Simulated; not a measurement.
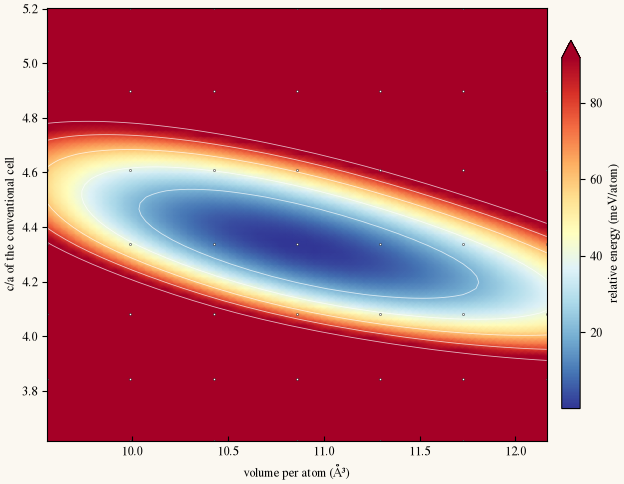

MgCN₂ (R-3m, No. 166; 4 atoms in the cell). 
- The energy is mapped over volume and the cell's shape.
- Coordinates scanned: (1) volume per atom; (2) c/a of the conventional cell.
- Nothing is relaxed (fractional coordinates fixed).
- The scan uses a 7 × 7 grid.
- Points are written as (first, second).
- Energies: meV/atom, counted from the lowest grid point.
- Method: DFT PBEsol, scalar-relativistic, plane waves, PAW. Settings: cutoff 520 eV, k-mesh 9×9×9, gaussian smearing 0.05 eV, no spin polarisation.

Drawn: a smooth colour map with a few white contour lines, dots at the grid points, one colour for all values above the top of the scale. Between grid points the surface is interpolated.

Where is the minimum, and how stiff is the well along each coordinate?

Answer. The interpolated minimum is at volume per atom ≈ 10.86 Å³, c/a of the conventional cell ≈ 4.337. The curvatures there are about 0.4 eV/(Å³)² and 7.6 eV, with a cross term of about 1.2 eV/Å³ (per cell of 4 atoms). Round the minimum the valley is strongly tilted: raising volume per atom shifts the best value of c/a of the conventional cell downwards (coupling k₁₂/√(k₁₁k₂₂) about 0.7).

The run behind this (4 atoms in its input) took 3.2 min of wall time on one thread of Arm Neoverse V2. The command was `dft run input.yaml --threads 1 --pin off --max-ram 2048MiB --backend cpu --events-out ev --progress --plain --runs-dir out`. The host was shared, so the time is rough. The program was a development build.
